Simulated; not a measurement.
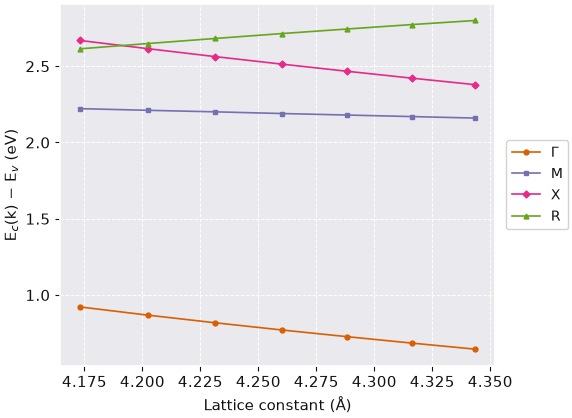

Lowest conduction level at each named k point, counted from the valence-band top at Γ.

System: Cu₂O, space group Pn-3m, 6 atoms in the cell. The cell is scaled at fixed shape and fractional positions. Computed with an electronic-structure code: r2SCAN, built-in PAW, no spin polarisation, no spin-orbit coupling, 6×6×6 k mesh, 500 eV cutoff, Fermi-Dirac smearing of 0.05 eV.

> How does each level move from a = 4.173 Å to a = 4.344 Å?

Γ falls by 0.28 eV, M falls by 0.06 eV, X falls by 0.29 eV and R rises by 0.19 eV.

> What are the deformation potentials dE/d ln V?

Straight lines against ln V have slopes of −2.3 eV at Γ, −0.5 eV at M, −2.4 eV at X and +1.5 eV at R.

> Which of these conduction levels is lowest, and does that change?

The lowest is the one at Γ, over the whole range, so among these points the gap stays direct.

The values:
```csv
cell,Γ (eV),M (eV),X (eV),R (eV)
a = 4.173 Å,0.92,2.22,2.67,2.61
a = 4.202 Å,0.87,2.21,2.61,2.65
a = 4.231 Å,0.82,2.20,2.56,2.68
a = 4.260 Å,0.77,2.19,2.51,2.71
a = 4.288 Å,0.73,2.18,2.47,2.74
a = 4.316 Å,0.69,2.17,2.42,2.77
a = 4.344 Å,0.65,2.16,2.38,2.80
```

The PAW data sets were made with another functional. LDA, GGA and most meta-GGA functionals understate gaps.

Run times: 7 timed runs behind this (r2SCAN single point; inputs of 6 atoms) took 5.6 to 7.8 s of wall time each (median 6.1 s), on one thread of Intel Xeon at 2.3 GHz. Launch command: `dft run input.yaml --threads 1 --pin off --max-ram 3584MiB --backend cpu --events-out ev --progress --plain --runs-dir out`. The hosts were shared, so the times are rough. The program was a development build.
